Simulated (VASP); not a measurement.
System: GaAs, space group Imm2 (No. 44), 2 atoms in the primitive cell. The cell is scaled at fixed shape and fractional positions; at the middle volume, a = 3.91 Å, b = 3.91 Å, c = 3.91 Å, α = 101.29°, β = 95.33°, γ = 135.34°. Method: PBE, VASP PAW PBE potentials, release 64 (As, Ga_d), no spin polarisation, no spin-orbit coupling, 10×10×10 k mesh, 520 eV cutoff, Fermi-Dirac smearing of 0.05 eV (VASP 6.6.1).

It is a metal. At 19.37 Å³/atom some levels near the Fermi level are S single below at −0.36 eV, R single below at −0.82 eV and T single below at −1.89 eV (named by k point, degeneracy and side).

How does each level move against the Fermi level from 18.20 Å³/atom to 20.53 Å³/atom?

S single below goes from −0.40 to −0.31 eV, R single below goes from −0.93 to −0.72 eV and T single below goes from −2.00 to −1.75 eV.

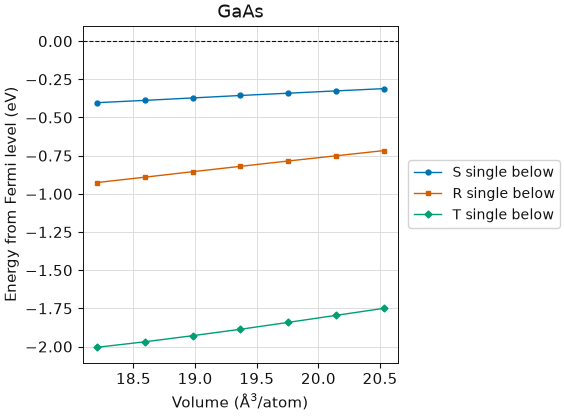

Levels at named k points against volume, from the Fermi level of each run. Each is named by its point, its degeneracy (spin aside) and its side of the Fermi level at the middle volume, where it is the nearest level on that side.

```csv
volume,S single below (eV),R single below (eV),T single below (eV)
18.20 Å³/atom,−0.40,−0.93,−2.00
18.59 Å³/atom,−0.39,−0.89,−1.97
18.98 Å³/atom,−0.37,−0.85,−1.93
19.37 Å³/atom,−0.36,−0.82,−1.89
19.75 Å³/atom,−0.34,−0.79,−1.84
20.14 Å³/atom,−0.33,−0.75,−1.80
20.53 Å³/atom,−0.31,−0.72,−1.75
```

Spin-orbit coupling is left out, which matters for As. The usual form of GaAs is zincblende. The Fermi level is that of this mesh and smearing. The pressure runs from 5 to −3 GPa along the series.

Wall times with 2 atoms in the input: PBE single point, 91 s; PBE equation of state (6 runs), 80 s to 1.9 min each. They ran on one MPI rank of Intel Xeon Platinum 8488C (Sapphire Rapids). Launch command: `mpirun -np 1 vasp_std > vasp.out`. The times give a sense of scale, and aren't a controlled comparison. The hosts were shared with other jobs, which can slow a run.
